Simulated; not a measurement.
**CO$_{2}$: density, localisation and related maps**

Input

```
crystal:
  lattice:
    - [2.63591123, -2.38737812, 0.0]
    - [2.63591123, 2.38737812, 0.0]
    - [0.0, 0.0, 6.58717491]
  atoms:
    - { symbol: C, position: [0.0, 0.0, 0.0] }
    - { symbol: C, position: [0.5, 0.5, 0.5] }
    - { symbol: O, position: [0.80650857, 0.19349143, 0.89184339] }
    - { symbol: O, position: [0.19349143, 0.80650857, 0.10815661] }
    - { symbol: O, position: [0.69349143, 0.30650857, 0.39184339] }
    - { symbol: O, position: [0.30650857, 0.69349143, 0.60815661] }
kpoints:
  mp_grid: { grid: [9, 9, 5] }
scf:
  occupations: { method: fermi_dirac, width: 0.01 }
hamiltonian:
  xc: r2scan
  pseudopotentials: { kind: paw }
output:
  forces: true
  stress: true
  populations: true
  efg: { quadrupole_moments_barn: { O: -0.02558 }, contact_densities: true }
  write_density: true
  write_potential: true
  elf: true
  volumetric_format: npy
relax:
  f_tol: 0.02
  max_steps: 60
```

Launched as:

```sh
dft run input.yaml --threads 1 --pin off --max-ram 3072MiB --backend cpu --events-out ev --progress --plain --runs-dir out
```

Below, planes, directions and counts refer to the conventional cell (a = 5.27 Å, b = 4.77 Å, c = 6.59 Å, α = 90.00°, β = 90.00°, γ = 90.00°).

The fields are those of the relaxed geometry.

Space group Cmce; a cell that goes back to a database of computed crystals (as listed there, or changed since), not necessarily the ambient phase.

Computed with DFT, r2SCAN, plane-wave PAW, default files, scalar-relativistic.

In a PAW calculation such maps are meaningful between the atoms, not at the nuclei.

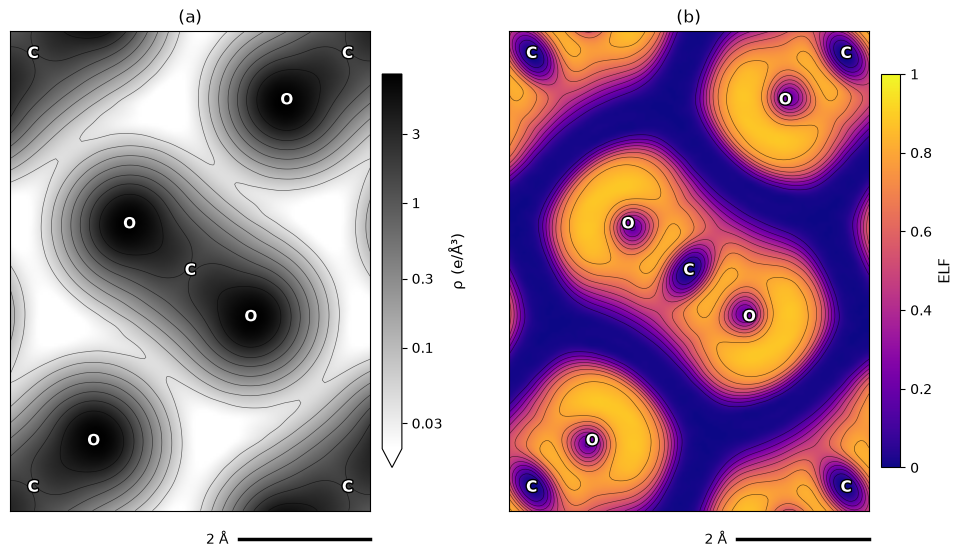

Figure 1. (a) valence charge density (pseudo); (b) electron localisation function on the (100) plane of the conventional cell.

Question: What does the map show?

Answer: Atoms in the plane: C and O. C–O (1.16 Å): ρ is about 3.7 e/Å³ halfway; the ELF peaks at about 0.80 between the atoms (inside overlapping PAW spheres, so only a guide): a short, multiple covalent bond. Between the atoms the lowest density in this plane is 0.01 e/Å³. The ELF also peaks beside O, away from the bonds: lone-pair regions.

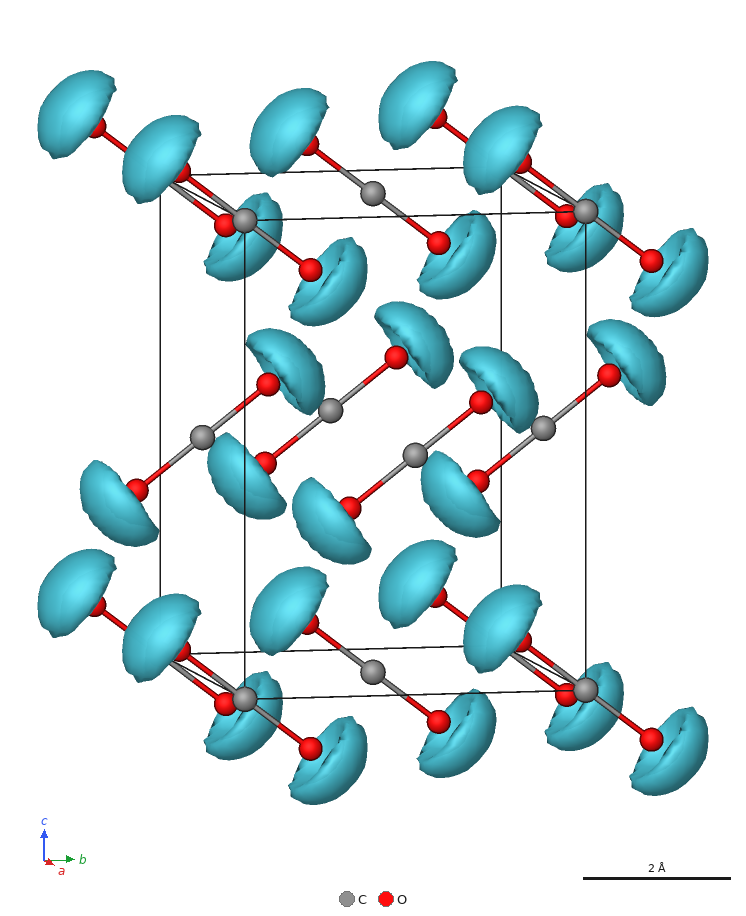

Figure 2. Isosurface of the ELF at 0.85 (cyan), seen slightly off an axis. Only the valence region is drawn (cores and ρ < 0.01 e/Å³ removed). Sticks mark near contacts.

Question: Where are the electrons localised?

Answer: The surface consists of eight lobes on O, pointing away from the bonds (lone pairs, which may merge into one lobe), counted in one cell of 12 atoms. Any copies at cell faces, edges or corners count once.

Question: Metal or insulator at this level of theory?

Answer: It is gapped, with a Kohn–Sham gap of 7.3 eV on the k-point mesh, an upper bound to the gap of this method.

Timing: the run behind this (6 atoms in its input) needed 71 s of wall time on one thread of Arm Neoverse V1, with a peak memory of 0.64 GiB. The host was shared, and the program was a development build.
